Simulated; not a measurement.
**Mending a geometry relaxation on InPd₃**

System: InPd₃ (4 atoms in the cell).
Method of the first run: DFT, PBE, plane waves, PAW.

The structure derives from a Materials Project entry. Text and figures count atoms from 1; the logs count them from 0 in places.

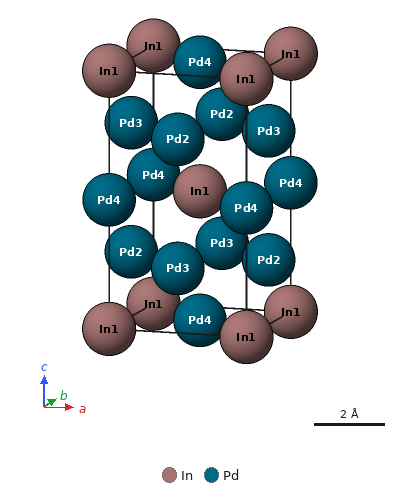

The input geometry (spheres-only view of the cell 2 times as large as that of the calculation, set on its symmetry axes, seen slightly off an axis; atoms are numbered from 1 in the order of the input).

Input file, the first run:
```yaml
crystal:
  lattice:
    - [-2.0661539724, 2.0661539724, 3.7594988238]
    - [2.0661539724, -2.0661539724, 3.7594988238]
    - [2.0661539724, 2.0661539724, -3.7594988238]
  atoms:
    - { symbol: in, position: [0.0, 0.0, 0.0] }
    - { symbol: Pd, position: [0.75, 0.25, 0.5] }
    - { symbol: Pd, position: [0.25, 0.75, 0.5] }
    - { symbol: Pd, position: [0.5, 0.5, 0.0] }
basis:
  ecutwfc: 420
kpoints:
  mp_grid: { grid: [14, 14, 14] }
hamiltonian:
  xc: pbe
scf:
  occupations: { method: gaussian, width: 0.1 }
  max_iter: 50
output:
  forces: true
  eigenvalues: true
  stress: true
relax:
  adjacent_minimum: "off"
  f_tol: 0.005
  max_steps: 80
  cell: { stress_tol: 0.05 }
```

Command:
```bash
dft run input.yaml --threads 2 --pin off --max-ram 5120MiB --backend cpu --events-out ev --progress --plain --runs-dir out
```

Hardware: 2 threads of INTEL XEON PLATINUM @ 2.30GHz (Emerald Rapids), 24 GiB of memory available, shared host.

Output (the first run):
```
Error: YAML parse error: error: line 7 column 17: `in` is not an element symbol (H … Og, case-exact)
 --> <input>:7:17
  |
5 |     - [2.0661539724, 2.0661539724, -3.7594988238]
6 |   atoms:
7 |     - { symbol: in, position: [0.0, 0.0, 0.0] }
  |                 ^ `in` is not an element symbol (H … Og, case-exact)
8 |     - { symbol: Pd, position: [0.75, 0.25, 0.5] }
9 |     - { symbol: Pd, position: [0.25, 0.75, 0.5] }
  |
```

Q: What went wrong, and how is the input to be mended?

A: This input holds a deliberate fault: an unknown element (`crystal.atoms[0].symbol`). The program refused the input: “YAML parse error: error: line 7 column 17: `in` is not an element symbol (H … Og, case-exact) --> <input>:7:17 | 5 | - [2.0661539724, 2.0661539724, -3.7594988238] 6 | atoms: 7 | - { symbol: in, position: [0.0, 0.0, 0.0] } | ^ `in` is not an element symbol (H … Og, case-exact) 8 | - { symbol: Pd, position: [0.75, 0.25, …”

A run of the same system that converges differs from this input as follows (lines with − go, lines with + come):
```diff
-    - { symbol: in, position: [0.0, 0.0, 0.0] }
+    - { symbol: In, position: [0.0, 0.0, 0.0] }
-  max_iter: 50
```

Output, shortened to warnings, some set-up lines, iterations and results (the second run):
```
Basis set: ecut = 420 eV, 1233 PW (Γ), exchange–correlation on 64×64×64 points (8 copies of the dense FFT grid, shifted against one another)
Symmetry: 16 space group operations
k-points: 244 of 2744
Initial density: superposition of atomic densities (neutral atoms: chi_scale 0, normalization atom), corrected by the library's trained network
[...]
SCF iter   1: F=—  HF=-26518.161007 eV  |F-HF|=—  |Δ(HF+E_count)|=         —  Δρ=3.84e-3  dr2=2.13e-3  ethr=1.77e-3  ⟨swp⟩=6.2  Hψ=39062  notcnv=0  defer=35
SCF iter   2: F=—  HF=-26518.161590 eV  |F-HF|=—  |Δ(HF+E_count)|=   5.83e-4  Δρ=2.03e-3  dr2=6.58e-4  ethr=3.18e-6  ⟨swp⟩=2.5  Hψ=17003  notcnv=0  defer=74
SCF iter   3: F=—  HF=-26518.161701 eV  |F-HF|=—  |Δ(HF+E_count)|=   1.11e-4  Δρ=1.90e-4  dr2=1.78e-5  ethr=9.82e-7  ⟨swp⟩=2.6  Hψ=17362  notcnv=0  defer=74
SCF iter   4: F=—  HF=-26518.161700 eV  |F-HF|=—  |Δ(HF+E_count)|=   8.67e-7  Δρ=5.09e-5  dr2=2.39e-6  ethr=2.66e-8  ⟨swp⟩=2.8  Hψ=14372  notcnv=0  defer=74
SCF iter   5: F=—  HF=-26518.161699 eV  |F-HF|=—  |Δ(HF+E_count)|=   5.08e-7  Δρ=1.49e-5  dr2=2.02e-7  ethr=3.56e-9  ⟨swp⟩=2.2  Hψ=12074  notcnv=0  defer=74
[... 41 lines ...]
SCF iter   4: F=—  HF=-26518.182026 eV  |F-HF|=—  |Δ(HF+E_count)|=   1.62e-7  Δρ=7.37e-7  dr2=2.22e-10  ethr=6.72e-12  ⟨swp⟩=2.6  Hψ=17216  notcnv=0
SCF iter   5: F=-26518.182026 eV  HF=-26518.182026 eV  |F-HF|=1.46e-11  |Δ(HF+E_count)|=  1.56e-10  Δρ=1.64e-7  dr2=2.62e-11  ethr=1.00e-12  ⟨swp⟩=1.0  Hψ=10006  notcnv=0
SCF iter   6: F=-26518.182026 eV  HF=-26518.182026 eV  |F-HF|=7.28e-12  |Δ(HF+E_count)|=  3.64e-12  Δρ=4.57e-8  dr2=1.14e-12  ethr=1.00e-12  ⟨swp⟩=3.0  Hψ=32551  notcnv=0
SCF 6 converged in 6 iterations: F = -26518.182026 eV  dr2 = 1.14e-12
relax step   6: F+E_penalty+E_count = -26518.18202643 eV  Δ(F+E_penalty+E_count) = -7.207e-4 eV  max|allowed force component| = 6.939e-18 eV/Å  Δτ_max = 0.0000 Å  P = -0.016 …
basis re-selected at this cell: Δ(F+E_penalty+E_count) = -7.207e-4 eV, ΔP = -0.017 GPa vs the last step (what re-selecting the basis moved, of the pressure what is left beyond the Pulay correction that the steps carried, after the strain that the cell walked since its last selection, with what the …
SCF converged after 6 iterations
Free energy (F): -26518.182026 eV
Harris-Foulkes:  -26518.182026 eV  (|F-HF|=7.28e-12)
Internal energy: -26518.173803 eV  (E = F + TS)
E sigma→0 (E₀):  -26518.177915 eV
Entropy (-TS):   -0.008223 eV (-2.056 meV/atom)
Fermi energy:    17.366225 eV
--- Per-component energies (eV) ---
  E_band       = -460.999005
  E_kinetic    = 1788.282161
  E_local      = -6655.233014  (includes V_loc(G=0)·N_el)
  E_nonlocal   = 1020.557790
  E_hartree    = 2708.507548
  E_xc         = -721.933601
  E_vxc        = -735.120982  (∫ρ·V_xc dr)
  E_paw        = -15408.753601  (= ΣΔE_a)
  E_vpaw       = -1296.500657  (= ΣTr[D̂ρ^β])
  E_aug_tail   = 0.000622  (compensation charges beyond the density's cutoff)
  E_ewald      = -9249.601708
  E_smearing   = -0.008223  (= −TS)
  E_closure    = -0.000000  (closes the sum)
  Σ components = -26518.182026   (vs F -26518.182026, Δ=0.00e0)
--- Forces (eV/Å), atoms counted from 1 ---
  atom   1  In     0.00000000     0.00000000    -0.00000000
  atom   2  Pd    -0.00000000     0.00000000     0.00000000
  atom   3  Pd     0.00000000    -0.00000000    -0.00000000
  atom   4  Pd    -0.00000000    -0.00000000     0.00000000
  max |Σ_I F_I| component: 3.47e-18 eV/Å
--- Stress (GPa, compression-positive) ---
       -0.021440       0.000000      -0.000000
        0.000000      -0.021440       0.000000
       -0.000000       0.000000      -0.005474
  P = ⅓ Tr σ = -0.0161 GPa (-0.161 kbar)
--- Relaxed structure (5 steps of the walk, 4 accepted, 1 SCFs on fresh bases) ---
  F+E_penalty+E_count = -26518.18202643 eV   max|allowed force component| = 6.939e-18 eV/Å   (the final SCF, on the basis selected at the relaxed cell)
  cell:  # Å, volume = 65.8699 Å³
    - [-2.079556283929408, 2.079556283929408, 3.807899866870842]
[...]
```

The two runs side by side:

```tsv
quantity	the first run	the second run
outcome	refused	converged
free energy per atom (eV)	–	−6629.5455
gap on the mesh (eV)	–	0.00
pressure (GPa)	–	−0.02
volume per atom (Å³)	–	16.47
largest force (eV/Å)	–	0.000
SCF iterations	–	39
irreducible k-points	–	244
```
